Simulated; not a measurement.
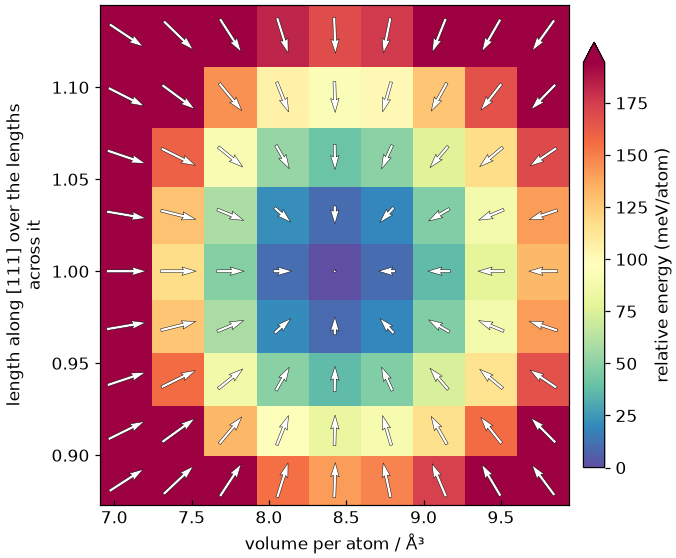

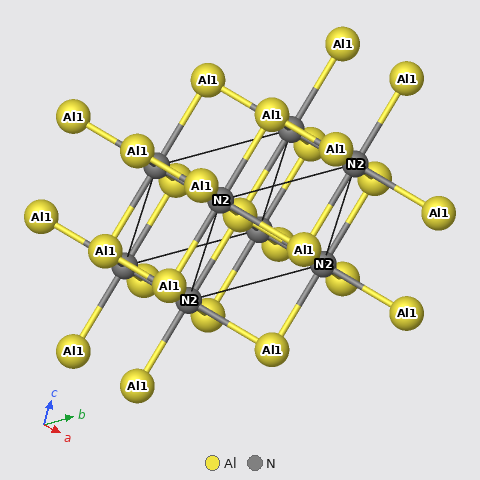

Energy landscape of AlN (Fm-3m, No. 225; 2 atoms in the cell). The energy is mapped over volume and the cell's shape. First axis: volume per atom. Second axis: length along [111] over the lengths across it, relative to the cubic cell. Nothing is relaxed (symmetry fixes all fractional coordinates). The grid has 9 × 9 points. Points are written as (first, second). Energies: meV/atom, counted from the lowest grid point. Computed with DFT PBE, scalar-relativistic, plane waves, PAW. Settings: cutoff 520 eV, k-mesh 10×10×10, gaussian smearing 0.05 eV, no spin polarisation.

Drawn: one coloured cell a grid point, arrows along the force (downhill), their lengths compressed, one colour for all values above the top of the scale. The second picture is the structure at the lowest point

Q: Summarise what can be read from the map.

A: The lowest grid point is at (8.426 Å³, 1.000). No other kind of well shows on this grid. The highest grid point, (7.078 Å³, 1.128), lies 405 meV/atom above the lowest. Round the minimum the two coordinates are nearly uncoupled. The gap on the k-mesh is 4.4 eV at the lowest point and runs from 1.8 to 5.2 eV over the map.

The whole map (81 points run) took 3.8 min on 1 thread of Arm Neoverse N1, with other jobs on the host.

PAW datasets: the set soft_1.
